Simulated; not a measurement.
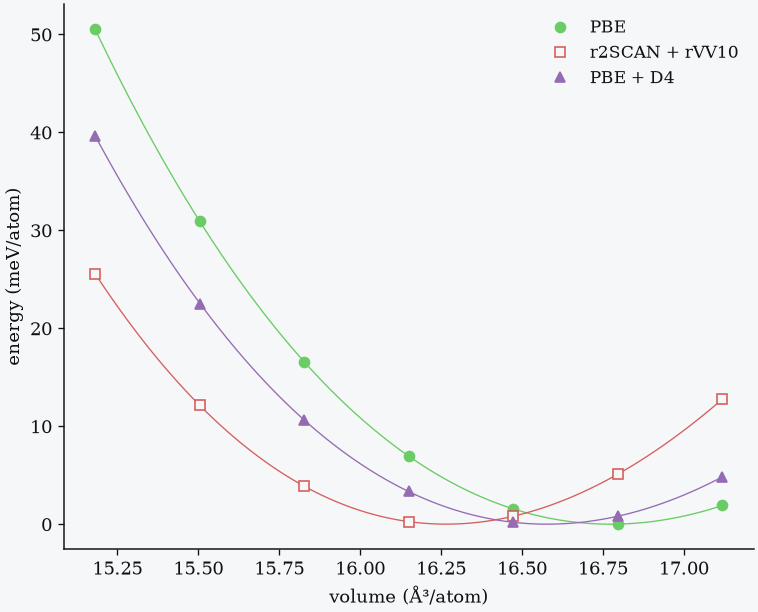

How it was computed, with an electronic-structure code: plane-wave DFT, no spin polarisation; energies at scaled volumes of the given cell, shape and fractions fixed, counted from the fit's minimum, third-order Birch-Murnaghan fit. All runs: no spin polarisation.

```
       setting        value
        k mesh        7×7×7
   occupations  Fermi–Dirac
smearing width      0.05 eV
```

Energy against volume, with one curve for each functional, for ScF₃ (space group Pm-3m).

Settings that differ: PBE: density cutoff 4200 eV, wave cutoff 1050 eV, potentials unnamed-code-PAW-earlier-set; r2SCAN + rVV10: density cutoff 2500 eV, wave cutoff 500 eV, potentials built-in PAW; PBE + D4: density cutoff 1680 eV, wave cutoff 420 eV, potentials built-in PAW.

The fitted equilibrium volumes, smallest first, are r2SCAN + rVV10 16.265, PBE + D4 16.577, PBE 16.774 Å³/atom. The fitted bulk moduli, smallest first, are PBE 89.5, PBE + D4 92.5, r2SCAN + rVV10 100.1 GPa.

Run times: 24 timed runs behind this (inputs of 4 atoms) needed 1.1 to 30 s of wall time each (median 3.5 s), on 2 threads of Arm Neoverse V1. The hosts were shared, and the program was a development build.
